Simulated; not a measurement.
Cell and atoms:

```xyz
8
Lattice="5.1662 0.0000 0.0000 0.0000 5.1662 0.0065 0.0000 0.0065 5.1662" Properties=species:S:1:pos:R:3 pbc="T T T"
S     2.5831    0.0000    0.0000
S     0.0000    2.5831    0.0032
S     0.0000    0.0032    2.5831
Zr    0.0000    0.0000    0.0000
S     2.5831    2.5863    2.5863
Zr    2.5831    2.5831    0.0032
Zr    2.5831    0.0032    2.5831
Zr    0.0000    2.5863    2.5863
```

Question: What crystal do these data define?

Answer: The material is ZrS. Within 0.01 Å the space group is Fm-3m (No. 225), face-centred cubic: rock salt (NaCl type). Cell content 4 Zr, 4 S; Z = 4. The polyhedra are ZrS6 octahedra; they share corners and edges. About every S there are six Zr in an octahedral arrangement at 2.58 Å. The neighbours of Zr are six S in an octahedral arrangement at 2.58 Å. Some metal-metal contacts may not be counted. The bonds build a three-dimensional framework.

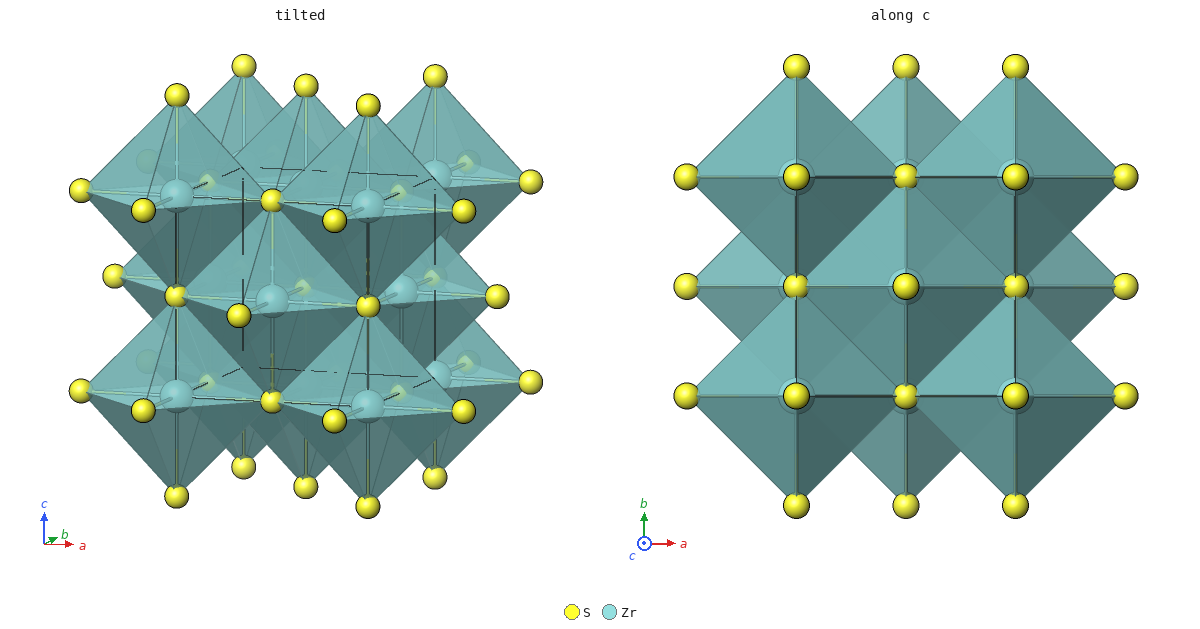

The image is a polyhedral drawing of a crystal, viewed slightly off an axis and along the c axis. The edges of the drawn cell (a repeat of the simulation cell) are marked. Some atoms of the next cells are drawn as well.

It goes back to a structure as deposited in the Crystallography Open Database. The cell was then strained or its atoms displaced on purpose. It went into a calculation with the program.

Time and hardware: the PBEsol single point behind this (2 atoms in its input) took 19 s of wall time on one thread of Intel Xeon 6975P-C (Granite Rapids), with a peak memory of 0.89 GiB. Launch command: `dft run input.yaml --threads 1 --pin off --max-ram 2560MiB --backend cpu --events-out ev --progress --plain --runs-dir out`. The host was shared, and the program was a development build.
